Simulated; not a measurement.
## NbH$_{2}$: phonon calculation (part 1 of 2)

The run: phonon calculation of NbH$_{2}$ (Fm-3m, 3 atoms in the cell). Method and program: DFT PBEsol, scalar-relativistic, plane waves, PAW, no spin polarisation.

The structure derives from an entry of the Crystallography Open Database. It belongs to a series of runs on one base structure; here: electron-phonon coupling, resistivity and closed forms of Tc.

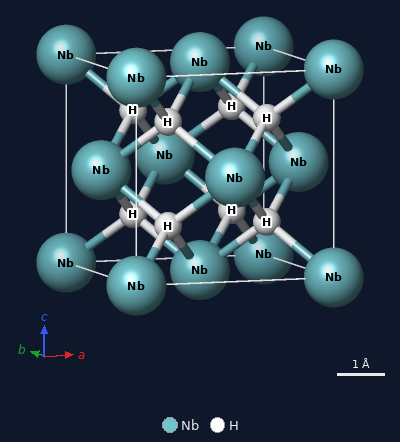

**Figure 1.** The structure as given in the input (ball-and-stick view of the cell 4 times as large as that of the calculation, set on its symmetry axes, seen slightly off an axis). Near neighbours in the crystal (not all of them lie inside the picture): Nb has 8 H at 1.96 Å; H has 4 Nb at 1.96 Å.

### The input
```yaml
crystal:
  lattice:
    - [0.0, 2.2589579925, 2.2589579925]
    - [2.2589579925, 0.0, 2.2589579925]
    - [2.2589579925, 2.2589579925, 0.0]
  atoms:
    - { symbol: Nb, position: [0.0, 0.0, 0.0] }
    - { symbol: H, position: [0.25, 0.25, 0.25] }
    - { symbol: H, position: [0.75, 0.75, 0.75] }
basis:
  ecutwfc: 420
  ecutrho_ratio: 4
kpoints:
  mp_grid: { grid: [14, 14, 14] }
hamiltonian:
  xc: pbesol
scf:
  occupations: { method: methfessel_paxton, width: 0.2 }
output: {}
phonons:
  supercell: [2, 2, 2]
  qpath:
    path:
      - [[0.0, 0.0, 0.0], [0.5, 0.0, 0.5], [0.625, 0.25, 0.625]]
      - [[0.375, 0.375, 0.75], [0.0, 0.0, 0.0], [0.5, 0.5, 0.5], [0.5, 0.25, 0.75], [0.5, 0.0, 0.5]]
    npoints: 6
  electrical_resistivity: { mesh: [28, 28, 28], temperatures: [50, 100, 200, 300, 500] }
  superconductivity: { mesh: [28, 28, 28], eliashberg_equations: false }
```

Machine: 8 threads of Arm Neoverse V2, 24 GiB of memory available, shared host.

Command:
```bash
dft run input.yaml --threads 8 --pin off --max-ram 15360MiB --backend cpu --events-out ev --progress --plain --runs-dir out
```

### Log
```
Engine: dft, aarch64-unknown-linux-gnu
Pseudopotentials: kind: paw
Pseudopotential: Nb, paw, valence charge 13, recommended cutoff 420 eV (normal), Nb.paw
Pseudopotential: H, paw, valence charge 1, recommended cutoff 420 eV (normal), H.paw
Functional definition: PBEsol
  exchange = pbesol_x
  correlation = pbesol_c
Crystal: 24 atoms, lattice volume = 184.435 Å³
Basis set: ecut = 420 eV, 3647 PW (Γ), exchange–correlation on 90×90×90 points (8 copies of the dense FFT grid, shifted against one another)
Bands: 96, of which v1, the nominal top of the filled ones, is band 60 counted from 1 (59 counted from 0)
Symmetry: 384 space group operations
k-points: 20 of 343
Non-local potential: Nb, projectors of the file, l = 0: 3, l = 1: 2, l = 2: 2, l = 3: 1
Non-local potential: H, projectors of the file, l = 0: 2, l = 1: 1
PAW form: soft (Blöchl's): semilocal exchange-correlation on the pseudo side does not see the compensation charge
PAW frozen core: Nb, regenerated for the run's functional, and the local potential with it (the file was generated under x = pbe(κ = 0.804, μ = 0.2195149727645171), c = pbe(β = 0.06672455060314922))
PAW one-centre angular grid: Nb, 590 points (default); XC on 64 Gauss nodes
PAW one-centre angular grid: H, 110 points (default); XC on 64 Gauss nodes
Initial density: handed on by an earlier stage of this run
Initial wavefunctions: those handed on with the density
Functional: x = pbesol(κ = 0.804, μ = 0.12345679012345678), c = pbesol(β = 0.046)
SCF iter   1: F=—  HF=-36221.626159 eV  |F-HF|=—  |Δ(HF+E_count)|=         —  Δρ=2.40e-8  dr2=3.66e-13  ethr=1.00e-12  ⟨swp⟩=3.0  Hψ=4584  notcnv=0
preconditioner: auto → Kerker (q_TF=auto, 2.540 Å⁻¹)  [metal: Δε(μ)=0.013 eV  Ē_g=8.962 eV  σ=0.200 eV  W_gap=0.05  n_scr=58 (ndim 8)  ℏωp=20.5 eV  f_vac=0.000  D(μ)=7.19/eV (n_scr^D=58)]
SCF iter   2: F=-36221.626159 eV  HF=-36221.626159 eV  |F-HF|=0.00e0  |Δ(HF+E_count)|=    0.00e0  S|Δr|=    0.00e0  Δρ=1.42e-8  dr2=1.58e-13  ethr=1.00e-12  ⟨swp⟩=2.0  Hψ=2594  notcnv=0
SCF 1 converged in 2 iterations: F = -36221.626159 eV  dr2 = 1.58e-13
  greatest PAW one-centre occupation: 0.997 electrons in one spin orbital (limit 2), on the Nb atom at site 21 (counted from 0), in its partial waves of l = 0
phonons: the bands overlap, so this run is a metal and interpolates without the dipole-dipole term. If the crystal is really an insulator or semiconductor, its LO-TO splitting is missing
Symmetry: 8 space group operations
k-points: 40 of 343 (time reversal used)
iter 1 solved again at ethr=2.36e-8 eV; its pass at ethr=3.10e-3 eV (dr2=2.84e-5 eV) is discarded
SCF iter   1: F=—  HF=-36221.625887 eV  |F-HF|=—  |Δ(HF+E_count)|=         —  Δρ=9.77e-5  dr2=2.86e-5  ethr=2.36e-8  ⟨swp⟩=3.4  Hψ=14821  notcnv=0  defer=40
SCF iter   2: F=—  HF=-36221.625886 eV  |F-HF|=—  |Δ(HF+E_count)|=   6.03e-7  S|Δr|=    0.00e0  Δρ=6.07e-5  dr2=1.25e-5  ethr=2.36e-8  ⟨swp⟩=1.0  Hψ=2888  notcnv=0  defer=40
SCF iter   3: F=—  HF=-36221.625871 eV  |F-HF|=—  |Δ(HF+E_count)|=   1.55e-5  S|Δr|=    0.00e0  Δρ=7.06e-6  dr2=2.15e-7  ethr=1.04e-8  ⟨swp⟩=2.0  Hψ=3990  notcnv=0  defer=40
SCF iter   4: F=—  HF=-36221.626117 eV  |F-HF|=—  |Δ(HF+E_count)|=   2.46e-4  S|Δr|=    0.00e0  Δρ=2.33e-6  dr2=7.61e-9  ethr=1.80e-10  ⟨swp⟩=2.0  Hψ=4002  notcnv=0  defer=40
SCF iter   5: F=—  HF=-36221.626117 eV  |F-HF|=—  |Δ(HF+E_count)|=   1.59e-9  S|Δr|=    0.00e0  Δρ=4.55e-7  dr2=6.61e-10  ethr=6.34e-12  ⟨swp⟩=2.0  Hψ=3914  notcnv=0  defer=40
SCF iter   6: F=—  HF=-36221.626117 eV  |F-HF|=—  |Δ(HF+E_count)|=  1.75e-10  S|Δr|=    0.00e0  Δρ=1.14e-7  dr2=3.47e-11  ethr=1.00e-12  ⟨swp⟩=2.4  Hψ=4087  notcnv=0  defer=40
SCF iter   7: F=-36221.626117 eV  HF=-36221.626117 eV  |F-HF|=0.00e0  |Δ(HF+E_count)|=    0.00e0  S|Δr|=    0.00e0  Δρ=2.11e-8  dr2=9.81e-13  ethr=1.00e-12  ⟨swp⟩=5.0  Hψ=12064  notcnv=0
SCF 2 converged in 7 iterations: F = -36221.626117 eV  dr2 = 9.81e-13
  greatest PAW one-centre occupation: 0.997 electrons in one spin orbital (limit 2), on the Nb atom at site 0 (counted from 0), in its partial waves of l = 0
Symmetry: 6 space group operations
k-points: 44 of 343 (time reversal used)
iter 1 solved again at ethr=1.13e-8 eV; its pass at ethr=3.10e-3 eV (dr2=1.36e-5 eV) is discarded
SCF iter   1: F=—  HF=-36221.625905 eV  |F-HF|=—  |Δ(HF+E_count)|=         —  Δρ=8.40e-5  dr2=1.42e-5  ethr=1.13e-8  ⟨swp⟩=2.0  Hψ=12412  notcnv=0  defer=44
preconditioner: auto → Kerker (q_TF=auto, 2.540 Å⁻¹)  [metal: Δε(μ)=0.000 eV  Ē_g=8.963 eV  σ=0.200 eV  W_gap=0.00  n_scr=58 (ndim 8)  ℏωp=20.5 eV  f_vac=0.000  D(μ)=7.19/eV (n_scr^D=58)]
SCF iter   2: F=—  HF=-36221.625904 eV  |F-HF|=—  |Δ(HF+E_count)|=   3.34e-7  S|Δr|=    0.00e0  Δρ=5.00e-5  dr2=5.27e-6  ethr=1.13e-8  ⟨swp⟩=1.0  Hψ=3157  notcnv=0  defer=44
SCF iter   3: F=—  HF=-36221.626141 eV  |F-HF|=—  |Δ(HF+E_count)|=   2.37e-4  S|Δr|=    0.00e0  Δρ=4.04e-6  dr2=1.46e-8  ethr=4.39e-9  ⟨swp⟩=2.0  Hψ=4335  notcnv=0  defer=44
SCF iter   4: F=—  HF=-36221.626141 eV  |F-HF|=—  |Δ(HF+E_count)|=   2.04e-9  S|Δr|=    0.00e0  Δρ=6.36e-7  dr2=6.14e-10  ethr=1.22e-11  ⟨swp⟩=2.5  Hψ=5462  notcnv=0  defer=44
SCF iter   5: F=—  HF=-36221.626141 eV  |F-HF|=—  |Δ(HF+E_count)|=  1.46e-11  S|Δr|=    0.00e0  Δρ=1.10e-7  dr2=1.86e-11  ethr=1.00e-12  ⟨swp⟩=1.5  Hψ=3764  notcnv=0  defer=44
SCF iter   6: F=-36221.626141 eV  HF=-36221.626141 eV  |F-HF|=7.28e-12  |Δ(HF+E_count)|=  7.28e-12  S|Δr|=    0.00e0  Δρ=2.50e-8  dr2=1.22e-12  ethr=1.00e-12  ⟨swp⟩=4.8  Hψ=12819  notcnv=0
SCF 3 converged in 6 iterations: F = -36221.626141 eV  dr2 = 1.22e-12
  greatest PAW one-centre occupation: 0.997 electrons in one spin orbital (limit 2), on the Nb atom at site 12 (counted from 0), in its partial waves of l = 0
iter 1 solved again at ethr=1.00e-12 eV; its pass at ethr=3.10e-3 eV (dr2=7.80e-10 eV) is discarded
SCF iter   1: F=—  HF=-36221.626141 eV  |F-HF|=—  |Δ(HF+E_count)|=         —  Δρ=8.58e-7  dr2=7.85e-10  ethr=1.00e-12  ⟨swp⟩=2.2  Hψ=14347  notcnv=0  defer=9
preconditioner: auto → Kerker (q_TF=auto, 2.540 Å⁻¹)  [metal: Δε(μ)=0.000 eV  Ē_g=8.962 eV  σ=0.200 eV  W_gap=0.00  n_scr=58 (ndim 8)  ℏωp=20.5 eV  f_vac=0.000  D(μ)=7.19/eV (n_scr^D=58)]
SCF iter   2: F=—  HF=-36221.626141 eV  |F-HF|=—  |Δ(HF+E_count)|=   3.22e-9  S|Δr|=    0.00e0  Δρ=4.84e-7  dr2=2.86e-10  ethr=1.00e-12  ⟨swp⟩=2.0  Hψ=4333  notcnv=0  defer=9
SCF iter   3: F=-36221.626141 eV  HF=-36221.626141 eV  |F-HF|=7.28e-12  |Δ(HF+E_count)|=  1.46e-11  S|Δr|=    0.00e0  Δρ=5.54e-8  dr2=1.70e-12  ethr=1.00e-12  ⟨swp⟩=4.1  Hψ=14198  notcnv=0
SCF 4 converged in 3 iterations: F = -36221.626141 eV  dr2 = 1.70e-12
Crystal: 3 atoms, lattice volume = 23.054 Å³
Basis set: ecut = 420 eV, 459 PW (Γ), exchange–correlation on 48×48×48 points (8 copies of the dense FFT grid, shifted against one another)
Bands: 12, of which v1, the nominal top of the filled ones, is band 8 counted from 1 (7 counted from 0)
Symmetry: 48 space group operations
k-points: 104 of 2744
Initial density: superposition of atomic densities (neutral atoms: chi_scale 0, normalization atom), corrected by the library's trained network
Initial wavefunctions: pseudopotential atomic-orbital guess
SCF iter   1: F=—  HF=-4527.705492 eV  |F-HF|=—  |Δ(HF+E_count)|=         —  Δρ=7.81e-3  dr2=8.31e-3  ethr=1.77e-3  ⟨swp⟩=5.1  Hψ=6269  notcnv=0
preconditioner: auto → none  [metal: Δε(μ)=0.005 eV  Ē_g=8.959 eV  σ=0.200 eV  W_gap=0.02  n_scr=8 (ndim 8)  ℏωp=20.5 eV  f_vac=0.000  D(μ)=0.91/eV (n_scr^D=8)  sad-step TF]
SCF iter   2: F=—  HF=-4527.703983 eV  |F-HF|=—  |Δ(HF+E_count)|=   1.51e-3  S|Δr|=    0.00e0  Δρ=4.22e-3  dr2=2.55e-3  ethr=5.54e-5  ⟨swp⟩=1.0  Hψ=2094  notcnv=0
SCF iter   3: F=—  HF=-4527.703271 eV  |F-HF|=—  |Δ(HF+E_count)|=   7.12e-4  S|Δr|=    0.00e0  Δρ=2.44e-4  dr2=8.69e-6  ethr=1.70e-5  ⟨swp⟩=2.0  Hψ=1393  notcnv=0
SCF iter   4: F=—  HF=-4527.703269 eV  |F-HF|=—  |Δ(HF+E_count)|=   1.54e-6  S|Δr|=    0.00e0  Δρ=1.04e-4  dr2=1.43e-6  ethr=5.79e-8  ⟨swp⟩=2.8  Hψ=1999  notcnv=0
SCF iter   5: F=—  HF=-4527.703270 eV  |F-HF|=—  |Δ(HF+E_count)|=   8.28e-7  S|Δr|=    0.00e0  Δρ=2.55e-5  dr2=7.06e-8  ethr=9.56e-9  ⟨swp⟩=2.0  Hψ=1952  notcnv=0
SCF iter   6: F=—  HF=-4527.703270 eV  |F-HF|=—  |Δ(HF+E_count)|=   1.31e-8  S|Δr|=    0.00e0  Δρ=8.73e-6  dr2=8.86e-9  ethr=4.70e-10  ⟨swp⟩=2.0  Hψ=2004  notcnv=0
SCF iter   7: F=-4527.703270 eV  HF=-4527.703270 eV  |F-HF|=1.91e-11  |Δ(HF+E_count)|=   3.60e-9  S|Δr|=    0.00e0  Δρ=6.76e-7  dr2=4.22e-11  ethr=1.00e-12  ⟨swp⟩=1.3  Hψ=3827  notcnv=0
SCF 5 converged in 7 iterations: F = -4527.703270 eV  dr2 = 4.22e-11
NSCF: frozen V_eff on 624 k-points
SCF converged after 2 iterations
Stability not checked: this state was not tested for a lower state beside it, because cold or Methfessel-Paxton smearing, or corrected tetrahedra, fill the levels in a way that the test cannot read (fill_not_monotonic; see scf.lower_state_search)
Free energy (F): -36221.626159 eV
Harris-Foulkes:  -36221.626159 eV  (|F-HF|=0.00e0)
Internal energy: -36221.634073 eV  (E = F + TS)
E sigma→0 (E₀):  -36221.628138 eV
Entropy (-TS):   0.007914 eV (0.330 meV/atom)
Fermi energy:    15.555106 eV
--- Per-component energies (eV) ---
  E_band       = -782.342204
  E_kinetic    = 3394.776771
  E_local      = -6323.610766  (includes V_loc(G=0)·N_el)
  E_nonlocal   = 992.719434
  E_hartree    = 1965.648179
  E_xc         = -1548.407291
  E_vxc        = -1899.635676  (∫ρ·V_xc dr)
  E_paw        = -24149.520994  (= ΣΔE_a)
  E_vpaw       = -877.868348  (= ΣTr[D̂ρ^β])
  E_aug_tail   = -0.019980  (compensation charges beyond the density's cutoff)
  E_ewald      = -10554.729098
  E_core_change = 1.509671  (= ΣΔE_core)
  E_smearing   = 0.007914  (= −TS)
  E_closure    = 0.000000  (closes the sum)
  Σ components = -36221.626159   (vs F -36221.626159, Δ=0.00e0)
--- Forces (eV/Å), atoms counted from 1 ---
  atom   1  Nb     0.00000000    -0.00000000    -0.00000000
  atom   2  H     -0.00000000    -0.00000000     0.00000000
  atom   3  H      0.00000000     0.00000000     0.00000000
  atom   4  Nb     0.00000000    -0.00000000    -0.00000000
  atom   5  H     -0.00000000    -0.00000000     0.00000000
  atom   6  H      0.00000000     0.00000000     0.00000000
  atom   7  Nb     0.00000000    -0.00000000    -0.00000000
  atom   8  H     -0.00000000    -0.00000000     0.00000000
  atom   9  H      0.00000000     0.00000000     0.00000000
  atom  10  Nb     0.00000000    -0.00000000     0.00000000
  atom  11  H     -0.00000000    -0.00000000     0.00000000
  atom  12  H     -0.00000000     0.00000000     0.00000000
  atom  13  Nb     0.00000000    -0.00000000    -0.00000000
  atom  14  H     -0.00000000    -0.00000000     0.00000000
  atom  15  H      0.00000000     0.00000000    -0.00000000
  atom  16  Nb     0.00000000    -0.00000000    -0.00000000
  atom  17  H     -0.00000000    -0.00000000     0.00000000
  atom  18  H     -0.00000000    -0.00000000     0.00000000
  atom  19  Nb     0.00000000    -0.00000000    -0.00000000
  atom  20  H     -0.00000000     0.00000000     0.00000000
  atom  21  H     -0.00000000    -0.00000000     0.00000000
  atom  22  Nb     0.00000000    -0.00000000    -0.00000000
  atom  23  H     -0.00000000     0.00000000    -0.00000000
  atom  24  H     -0.00000000    -0.00000000     0.00000000
  max |Σ_I F_I| component: 7.72e-18 eV/Å
--- Band table (eV; the first three rows and the last of 20) ---
```

Time and hardware: the PBEsol phonon run behind this took 68 s of wall time on 8 threads of Arm Neoverse V2. The machine was shared, and the program was a development build.
